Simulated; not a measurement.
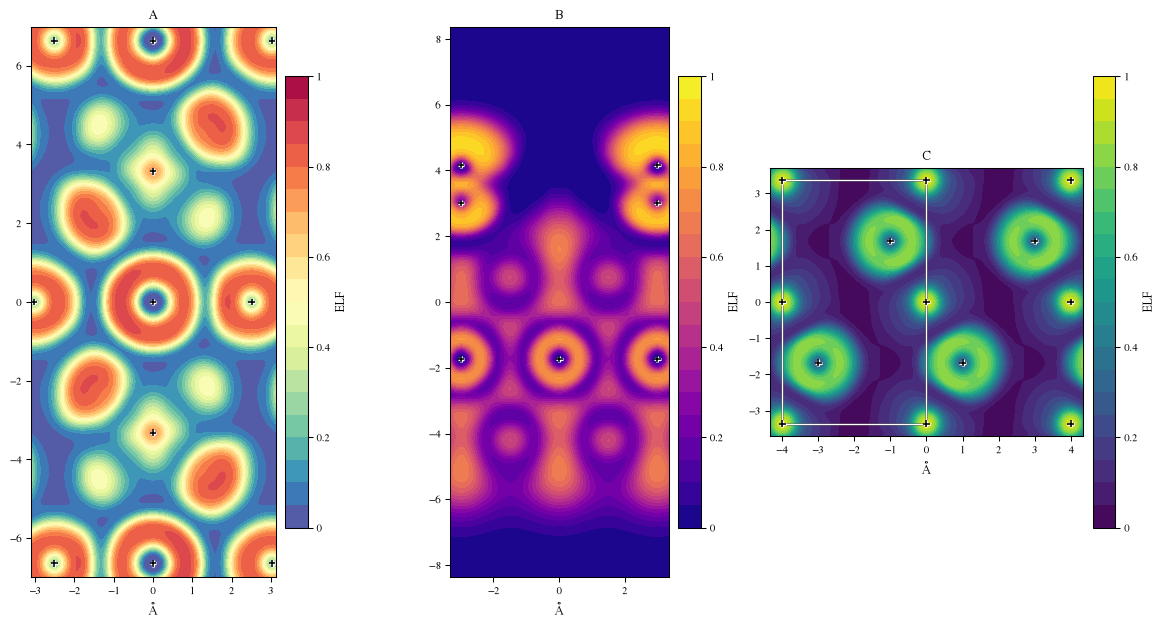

The electron localisation function of 3 systems, each on a plane through atoms (crosses mark nuclei in the plane).

All numbers below come from an electronic-structure code, Kohn-Sham DFT of a periodic cell, PBE, built-in PAW.

System 1: Ta12NO (slab), the (010) plane of the calculation cell, a cut from vacuum to vacuum. Not relaxed (largest force 1.3 eV/Å).

```
CELL_PARAMETERS angstrom
5.96798 0.00000 0.00000
-2.98399 5.16842 0.00000
0.00000 0.00000 24.03284
ATOMIC_POSITIONS crystal
Ta 0.33333 0.16667 0.33288
Ta 0.33333 0.66667 0.33288
Ta 0.83333 0.16667 0.33288
Ta 0.83333 0.66667 0.33288
Ta 0.66667 0.33333 0.43426
Ta 0.66667 0.83333 0.43426
Ta 0.16667 0.33333 0.43426
Ta 0.16667 0.83333 0.43426
Ta 0.00000 0.50000 0.53564
Ta 0.00000 0.00000 0.53564
Ta 0.50000 0.50000 0.53564
Ta 0.50000 0.00000 0.53564
N 0.16667 0.33333 0.67961
O 0.16667 0.33333 0.63134
```

System 2: CuO, the (011) plane of the conventional cell. Space group Cccm; a cell that goes back to a database of computed crystals (as listed there, or changed since), not necessarily the ambient phase; the program warned that the cutoff is below the recommended one.

```
CELL_PARAMETERS angstrom
3.98194 0.00000 0.00000
0.00000 4.30710 0.00000
0.00000 0.00000 5.15593
ATOMIC_POSITIONS crystal
Cu 0.25000 0.75000 0.50000
Cu 0.75000 0.25000 0.50000
Cu 0.25000 0.25000 0.00000
Cu 0.75000 0.75000 0.00000
O 0.00000 0.50000 0.75000
O 0.50000 0.00000 0.75000
O 0.00000 0.50000 0.25000
O 0.50000 0.00000 0.25000
```

System 3: LaNiO3, the (100) plane of the conventional cell. Space group R-3c; computed pressure about −4 GPa in this cell; spin-polarised.

```xyz
30
Lattice="5.5254 0.0000 0.0000 -2.7627 4.7851 0.0000 0.0000 0.0000 13.2787" Properties=species:S:1:pos:R:3 pbc="T T T"
La    2.7627    1.5950    1.1065
La    0.0000    3.1901    5.5328
La    0.0000    0.0000    9.9590
La    0.0000    0.0000    3.3197
La    2.7627    1.5950    7.7458
La    0.0000    3.1901   12.1722
Ni    0.0000    3.1901    2.2132
Ni    0.0000    0.0000    6.6393
Ni    2.7627    1.5950   11.0655
Ni    0.0000    0.0000    0.0000
Ni    2.7627    1.5950    4.4262
Ni    0.0000    3.1901    8.8525
O    -1.2523    4.2110    1.1065
O     4.2730    1.0210    5.5328
O     1.5104    2.6160    9.9590
O     1.5104    3.7641    1.1065
O     1.5103    0.5741    5.5328
O    -1.2523    2.1691    9.9590
O    -0.2580    1.5950    1.1065
O     2.5046    3.1901    5.5328
O     2.5046    0.0000    9.9590
O     1.2523    2.1691    3.3197
O    -1.5103    3.7641    7.7458
O     4.0150    0.5741   12.1722
O    -1.5104    2.6160    3.3197
O     1.2524    4.2110    7.7458
O     1.2523    1.0210   12.1722
O     3.0207    0.0000    3.3197
O     0.2581    1.5950    7.7458
O     3.0207    3.1901   12.1722
```

> Match each panel to its system.

Panel A is system 3, LaNiO3: the plane holds La, Ni and O. La–O (2.50 Å): the ELF is about 0.20 at the midpoint; no localised pair shows between them. Panel B is system 1, Ta12NO: the plane holds Ta, N and O. N–O (1.16 Å): the ELF peaks at about 0.85 between the atoms. Panel C is system 2, CuO: the plane holds Cu and O. Cu–O (1.95 Å): the ELF peaks at about 0.85 in the valence shell of O, 0.6 Å from its nucleus, and is about 0.20 at the midpoint: no shared electron pair shows on this line.

Time and hardware: 3 timed runs behind this (PBE single point; inputs of 4 to 14 atoms) took 3 to 16 s of wall time each, on 2 to 4 threads of Arm Neoverse V1. Launch command of the longest: `dft run input.yaml --threads 4 --pin off --max-ram 11264MiB --backend cpu --events-out ev --progress --plain --runs-dir out`. The hosts were shared with other jobs. The program was a development build.
